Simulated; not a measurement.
System: AlNi (space group C2/m).

Method: plane-wave DFT, collinear spins; energies at scaled volumes of the given cell, shape and fractions fixed, counted from the fit's minimum, third-order Birch-Murnaghan fit. All runs: collinear spin.

k mesh 11×11×7; occupations Fermi–Dirac; smearing width 0.05 eV; potentials built-in PAW.

Settings that differ: PBEsol: density cutoff 1680 eV, wave cutoff 420 eV; LDA: density cutoff 1680 eV, wave cutoff 420 eV; r2SCAN: density cutoff 2000 eV, wave cutoff 500 eV.

Predict the pressure against volume, with one curve for each functional. The cases: PBEsol; LDA; r2SCAN.

The fitted equilibrium volumes, smallest first, are LDA 11.813, PBEsol 12.197, r2SCAN 12.221 Å³/atom. The fitted bulk moduli, smallest first, are PBEsol 157.5, r2SCAN 160.0, LDA 169.7 GPa. For PBEsol, the pressure falls from 7.09 GPa at volume 11.71 Å³/atom to −10.46 GPa at 13.20 Å³/atom, and changes sign near 12.20 Å³/atom. For LDA, the pressure falls from 1.58 GPa at volume 11.71 Å³/atom to −14.72 GPa at 13.20 Å³/atom, and changes sign near 11.82 Å³/atom.

PBEsol:
| volume (Å³/atom) | pressure (GPa) |
| --- | --- |
| 11.71 | 7.09 |
| 11.95 | 3.30 |
| 12.20 | −0.09 |
| 12.45 | −3.12 |
| 12.70 | −5.84 |
| 12.95 | −8.28 |
| 13.20 | −10.46 |

LDA:
| volume (Å³/atom) | pressure (GPa) |
| --- | --- |
| 11.71 | 1.58 |
| 11.95 | −1.97 |
| 12.20 | −5.13 |
| 12.45 | −7.96 |
| 12.70 | −10.48 |
| 12.95 | −12.72 |
| 13.20 | −14.72 |

r2SCAN:
| volume (Å³/atom) | pressure (GPa) |
| --- | --- |
| 11.71 | 7.57 |
| 11.95 | 3.70 |
| 12.20 | 0.23 |
| 12.45 | −2.88 |
| 12.70 | −5.68 |
| 12.95 | −8.18 |
| 13.20 | −10.42 |

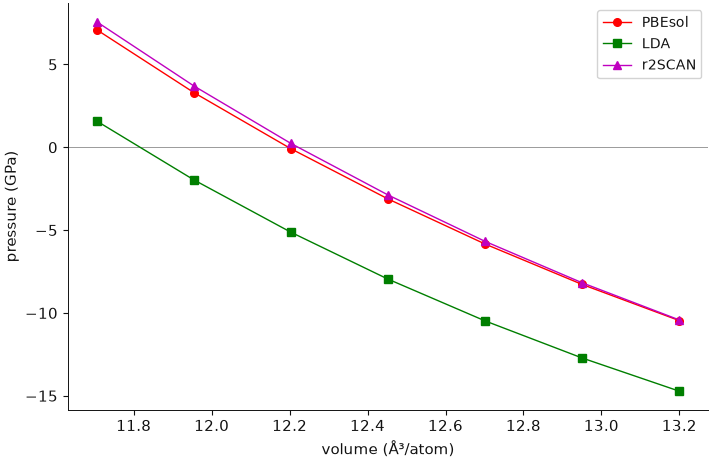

Keep in mind: state may lie high (r2SCAN); shape and atomic fractions are frozen while scaling, which makes layered, chain and framework solids too stiff.

Wall time of the runs with 2 atoms in the input: LDA single point (7 runs), 6.7 to 10 s each; PBEsol single point (7 runs), 7.9 to 10 s each; r2SCAN single point (7 runs), 25 to 33 s each; LDA equation of state, 55 s; PBEsol equation of state, 65 s; r2SCAN equation of state, 3.3 min. They ran on 2 threads of Intel Xeon at 2.7 GHz. Each time covers all that its run computed. The hosts were shared, and the program was a development build.
